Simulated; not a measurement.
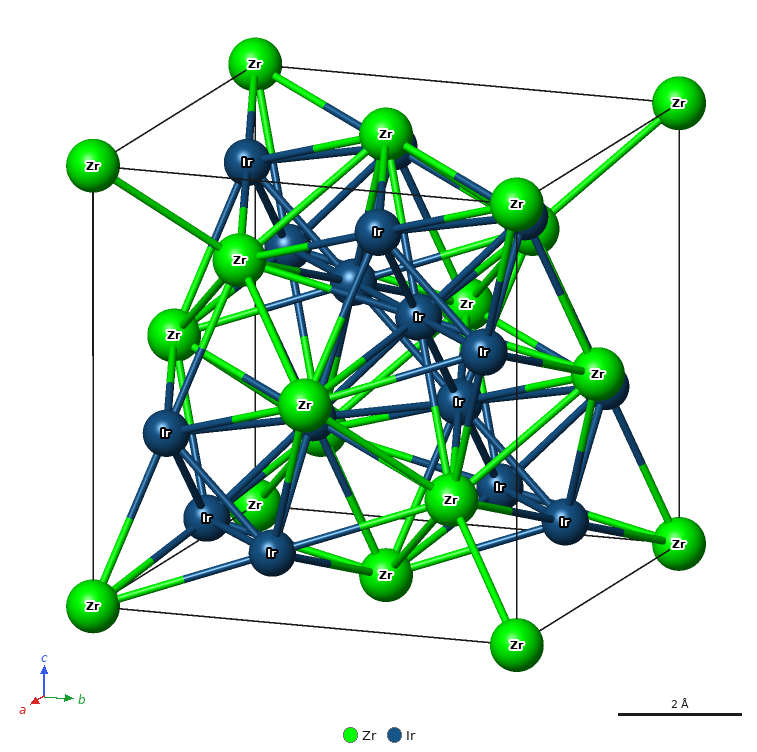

We look at a ball-and-stick model of the crystal slightly off an axis. Thin lines show the conventional unit cell, with boundary atoms drawn in all their periodic places.

The composition is ZrIr₂.

Q: Give the prototype.

A: Cubic Laves phase (C15, MgCu₂ type).

Q: What lies around Ir?

A: Each Ir has six Zr and six Ir (about 3.1 Å to Zr, 2.6 Å to Ir).

Q: Is the bonded network molecular, chain-like, layered or three-dimensional?

A: The bonds build a three-dimensional framework.

The structure comes from a structure as deposited in the Crystallography Open Database. Earlier steps of the study may have refined or changed the cell and positions. It went into a calculation with the program.

At this level of theory the cell isn't at rest (stretched, at -8 GPa), so its distances can differ from those at equilibrium, the more so the softer the solid.

Timing: the PBEsol single point behind this (6 atoms in its input) took 2.7 min of wall time on one thread of Intel Xeon at 2.5 GHz (Skylake/Cascade Lake), with a peak memory of 0.59 GiB. The host was shared with other jobs. The program was a development build.
